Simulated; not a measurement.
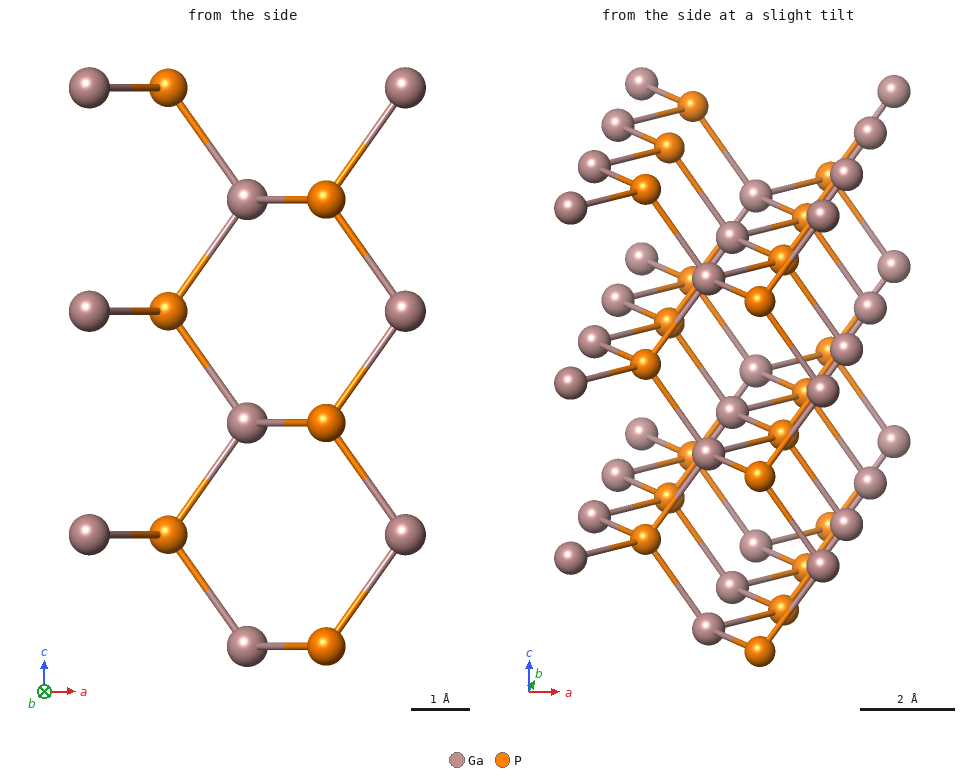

A ball-and-stick picture of a periodic slab, seen from the side and from the side at a slight tilt. The surface normal points up in side views; the vacuum is left out. 1×3 cells are drawn in the plane, with atoms at the edges repeated.

The cell holds 6 Ga, 6 P.

With which atoms do the two faces end?

Answer. The top face ends in Ga and P, the bottom face in Ga and P. The two faces are alike.

What is its extent along the surface normal?

Answer. About 10 Å from the lowest to the highest atom.

What layers make up the slab, from top to bottom?

Answer. Six planes: GaP / GaP / GaP / GaP / GaP / GaP.

The structure was taken from a structure as deposited in the Crystallography Open Database. The crystal was then opened or pressed together across a cut. It was the input of a calculation with the program.

At this level of theory the run's own cell isn't at rest (forces up to 2.1 eV/Å), so its distances can differ from those at equilibrium, the more so the softer the solid.

Cost: the r2SCAN single point behind this (12 atoms in its input) took 2 min (wall time) on 2 threads of Intel Xeon at 2.5 GHz (Skylake/Cascade Lake), with a peak memory of 1.4 GiB. The host was shared, so the time is rough. The program was a development build.
